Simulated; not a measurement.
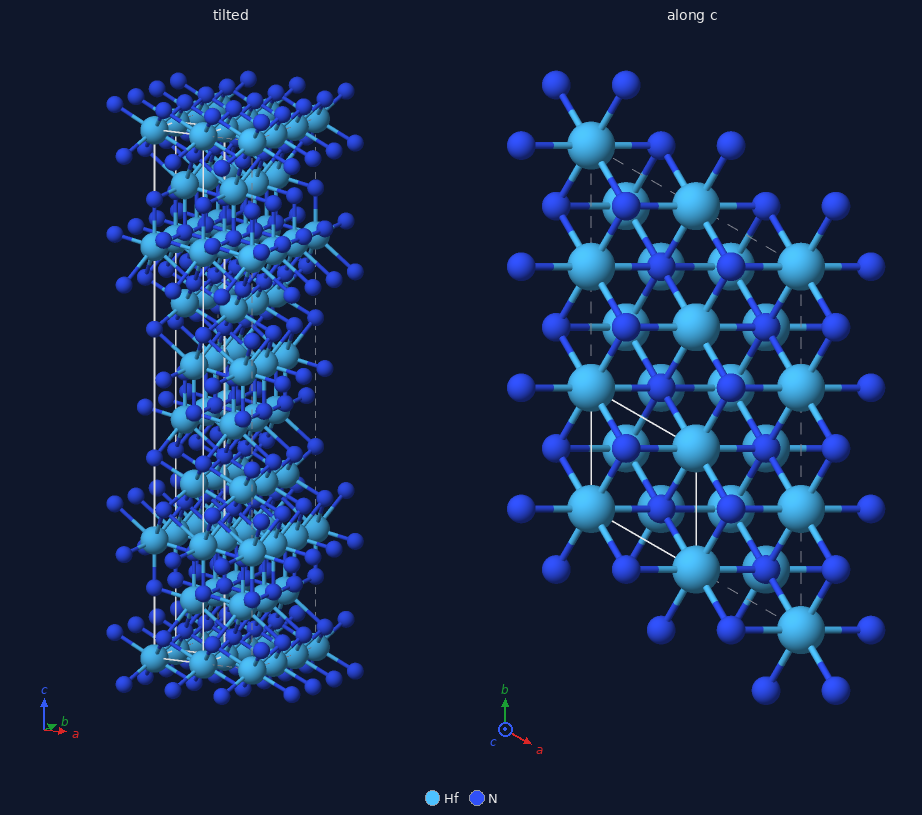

Ball-and-stick drawing of the structure, looking slightly off an axis and along the c axis. Shown are 2×3×1 repeats of the drawn cell (a repeat of the simulation cell), one of them outlined in solid lines. Some neighbours outside the box are added.

Hf3N4, a = 3.41 Å, b = 3.41 Å, c = 25.23 Å, α = 90.00°, β = 90.00°, γ = 120.00°.

Electronic-structure method: unnamed code, DFT r2SCAN, scalar-relativistic, plane waves, PAW. Parameters: plane-wave cutoff 500 eV, k-points about 0.18 Å⁻¹ apart, Gaussian smearing of 0.05 eV, no spin polarisation.

> Predict the gap.

A semiconductor at this level, with a gap of 1.43 eV on the k-mesh (the true edges may lie between mesh points, so the gap can be somewhat smaller).

> What pressure does the calculation give for this cell?

The computed pressure is -2.4 GPa (stretched: it would shrink). The stress isn't hydrostatic: its largest component is 3.0 GPa in size.

The cell started as a structure listed in the Materials Project. The cell was then strained or its atoms displaced on purpose. A calculation with the program used it as input.

At this level of theory the run's own cell isn't at rest (force components up to 0.7 eV/Å), so its distances can differ from those at equilibrium, the more so the softer the solid.

Time and hardware: the r2SCAN single point behind this (7 atoms in its input) took 55 s (wall time) on 2 threads of Intel Xeon Platinum 8488C (Sapphire Rapids), with a peak memory of 1.2 GiB. Launch command: `dft run input.yaml --threads 2 --pin off --max-ram 5120MiB --backend cpu --events-out ev --progress --plain --runs-dir out`. The host was shared, so the time is rough. The program was a development build.
